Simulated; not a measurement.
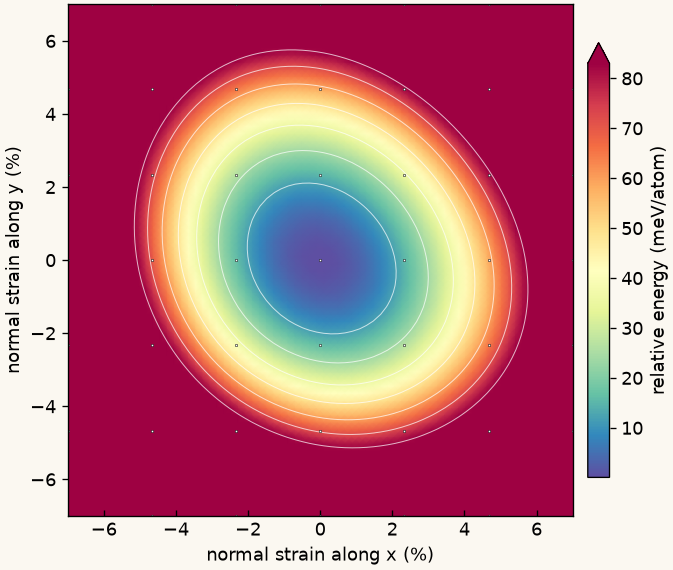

C (Cmme, No. 67; 4 atoms in the cell). The energy is mapped over two homogeneous strains (x along [1 0 0], y along [0 1 0], z along [0 0 1] of the conventional cell). The first coordinate is: normal strain along x; the second: normal strain along y. Nothing is relaxed (fractional coordinates fixed). The grid has 7 × 7 points. Points are written as (first, second). Energies are in meV/atom, from the lowest grid point. Theory: DFT PBE, scalar-relativistic, plane waves, PAW. Settings: cutoff 520 eV, k-mesh 18×18×6 in the order of the run's cell vectors, gaussian smearing 0.15 eV, no spin polarisation.

In the figure: a smooth colour map with a few white contour lines, dots at the grid points, one colour for all values above the top of the scale. Between grid points the surface is interpolated.

Where is the minimum, and how stiff is the crystal against these two strains (in GPa)?

Answer. The interpolated minimum is at 0.0 % and 0.0 %. Divided by the cell volume of 45.9 Å³, the second derivatives of the energy there are about 810 GPa along the first strain and 810 GPa along the second, with a cross term of about 141 GPa (clamped ions). Round the minimum the valley is somewhat tilted: raising normal strain along x shifts the best value of normal strain along y downwards (coupling k₁₂/√(k₁₁k₂₂) about 0.2).

PAW datasets: the set soft_1.

Cost: the run behind this (4 atoms in its input) needed 8.9 min on 2 threads of Arm Neoverse V1. The command was `dft run input.yaml --threads 2 --pin off --max-ram 4096MiB --backend cpu --events-out ev --progress --plain --runs-dir out`. The host was shared, so the time is rough. The program was a development build.
